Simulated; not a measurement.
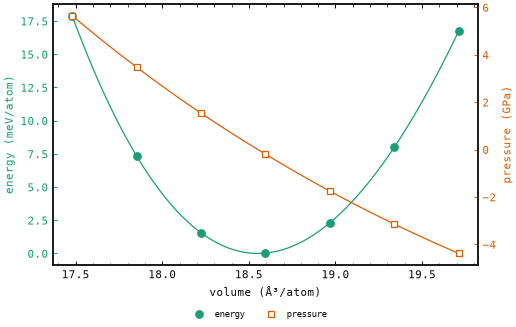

The figure shows the energy and pressure against volume for AlAs, space group P6_3/mmc (No. 194).

Cell as given: a = 3.785 Å, b = 3.785 Å, c = 5.996 Å, α = 90.00°, β = 90.00°, γ = 120.00°; 4 atoms.

Calculation: plane-wave DFT, no spin polarisation; energies at scaled volumes of the given cell, shape and fractions fixed, counted from the fit's minimum, third-order Birch-Murnaghan fit. Level: PBE.

- k mesh: 8×8×5
- occupations: Fermi–Dirac
- smearing width: 0.05 eV
- potentials: built-in PAW
- wave cutoff: 420 eV
- density cutoff: 1680 eV

Q: Give the fitted equation-of-state parameters.

A: A third-order Birch–Murnaghan fit gives V0 = 18.55 Å³/atom, B0 = 82.9 GPa and B′ = 4.6.

Q: What does the pressure do across the range?

A: It falls from 5.65 GPa at volume 17.48 Å³/atom to −4.38 GPa at 19.71 Å³/atom, and changes sign near 18.55 Å³/atom.

Note: shape and atomic fractions are frozen while scaling, which makes layered, chain and framework solids too stiff.

The PBE equation of state behind this (4 atoms in its input) took 43 s on 2 threads of Intel Xeon at 2.5 GHz (Skylake/Cascade Lake). The host was shared, so the time is rough. The program was a development build.
